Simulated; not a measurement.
System: Ge (space group Cmcm).

Calculation: plane-wave DFT, no spin polarisation; energies at scaled volumes of the given cell, shape and fractions fixed, counted from the fit's minimum, third-order Birch-Murnaghan fit. All runs: no spin polarisation.

occupations Fermi–Dirac; smearing width 0.05 eV; potentials built-in PAW.

Settings that differ: r2SCAN: density cutoff 2000 eV, wave cutoff 500 eV, k mesh 10×10×6; LDA: density cutoff 1680 eV, wave cutoff 420 eV, k mesh 10×10×6; HSE06: density cutoff 1680 eV, wave cutoff 420 eV, k mesh 6×6×4; PBEsol: density cutoff 1680 eV, wave cutoff 420 eV, k mesh 10×10×6; PBE: density cutoff 1680 eV, wave cutoff 420 eV, k mesh 10×10×6.

What does the calculation give for the pressure against volume, with one curve for each functional? The cases: r2SCAN; LDA; HSE06; PBEsol; PBE.

The fitted equilibrium volumes, smallest first, are LDA 17.969, PBEsol 18.371, HSE06 18.482, r2SCAN 18.770, PBE 19.326 Å³/atom. The fitted bulk moduli, smallest first, are PBE 67.0, r2SCAN 71.7, PBEsol 76.6, HSE06 78.9, LDA 80.2 GPa. For r2SCAN, the pressure falls from 7.72 GPa at volume 17.16 Å³/atom to −2.04 GPa at 19.35 Å³/atom, and changes sign near 18.77 Å³/atom. For LDA, the pressure falls from 4.08 GPa at volume 17.16 Å³/atom to −5.07 GPa at 19.35 Å³/atom, and changes sign near 17.97 Å³/atom.

r2SCAN:
```csv
volume (Å³/atom),pressure (GPa)
17.16,7.72
17.52,5.67
17.89,3.80
18.25,2.12
18.62,0.59
18.98,-0.80
19.35,-2.04
```

LDA:
```csv
volume (Å³/atom),pressure (GPa)
17.16,4.08
17.52,2.12
17.89,0.37
18.25,-1.22
18.62,-2.64
18.98,-3.92
19.35,-5.07
```

HSE06:
```csv
volume (Å³/atom),pressure (GPa)
17.16,6.66
17.52,4.67
17.89,2.76
18.25,1.00
18.62,-0.60
18.98,-2.02
19.35,-3.26
```

PBEsol:
```csv
volume (Å³/atom),pressure (GPa)
17.16,6.04
17.52,4.00
17.89,2.16
18.25,0.50
18.62,-1.00
18.98,-2.35
19.35,-3.56
```

PBE:
```csv
volume (Å³/atom),pressure (GPa)
17.16,10.24
17.52,8.06
17.89,6.09
18.25,4.31
18.62,2.70
18.98,1.24
19.35,-0.08
```

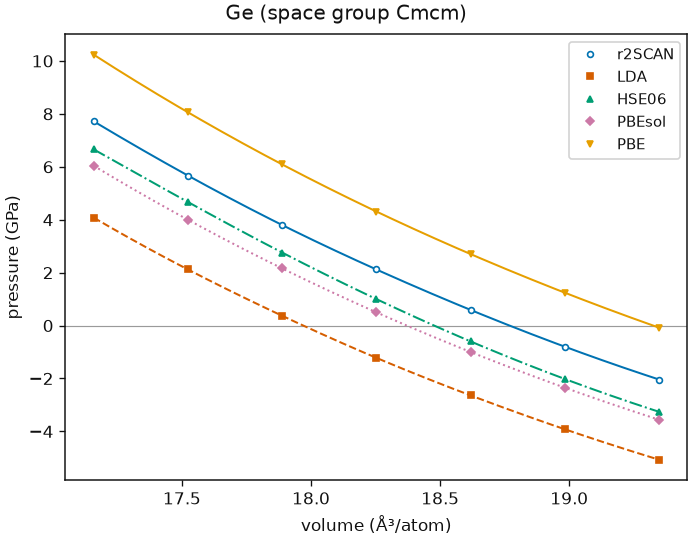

Caveats: the fit and the printed pressures may not fully agree, or the minimum may lie near the end of the range (PBE); the atomic fractions, and in a volume scan the shape, are frozen while scaling, which makes layered, chain and framework solids too stiff.

Run times: 40 timed runs behind this (inputs of 2 atoms) took 1.8 s to 2.2 min of wall time each (median 3.1 s), on 2 threads of AMD EPYC 7R13 (Zen 3) or Intel Xeon at 2.7 GHz, plus one NVIDIA H100 GPU for 7 of the runs. For example: LDA single point (7 runs), 2.2 to 2.9 s each on 2 threads; PBEsol single point (7 runs), 2.4 to 3.1 s each on 2 threads; LDA equation of state, 17 s on 2 threads; HSE06 single point (7 runs), 15 to 25 s each on one NVIDIA H100 GPU, with 2 threads; PBEsol equation of state, 20 s on 2 threads; HSE06 equation of state, 2.2 min on 2 threads. Each time covers all that its run computed. The hosts were shared with other jobs. The program was a development build.
